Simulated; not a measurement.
```
W Se
1.0
     3.32067    0.00000    0.00000
    -1.66034    2.87579    0.00000
     0.00000    0.00000   15.26924
W Se
2 4
Direct
  0.33333 0.66667 0.25000
  0.66667 0.33333 0.75000
  0.33333 0.66667 0.64009
  0.66667 0.33333 0.14009
  0.33333 0.66667 0.85991
  0.66667 0.33333 0.35991
```

Space group P6₃/mmc; started from the WSe2 prototype; not relaxed (largest force 0.3 eV/Å); the program warned that a starting moment wasn't kept; spin-polarised, but the moments vanished.

All numbers below come from an electronic-structure code, DFT r2SCAN, scalar-relativistic, plane waves, PAW.

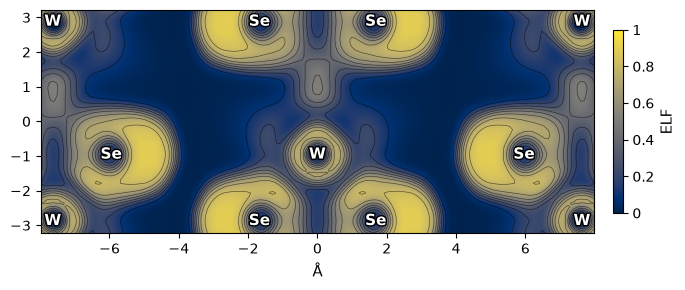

WSe2. ELF on the (110) plane of the conventional cell.

Question: Interpret the plot.

Answer:
- Atoms in the plane: W and Se.
- W–Se (2.55 Å): the ELF is about 0.55 at the midpoint.
- The features right at W lie inside the PAW spheres, where the map follows smoothed inner orbitals and isn't to be read closely.

Question: Metal or insulator at this level of theory?

Answer: It is gapped, with a Kohn–Sham gap of 1.8 eV on the k-point mesh (the band edges may lie off the mesh, which would make the gap smaller).

Timing: the r2SCAN single point behind this (6 atoms in its input) took 26 s of wall time on 4 threads of Arm Neoverse V2, with a peak memory of 1.1 GiB. Command: `dft run input.yaml --threads 4 --pin off --max-ram 7168MiB --backend cpu --events-out ev --progress --plain --runs-dir out`. The host was shared, and the program was a development build.
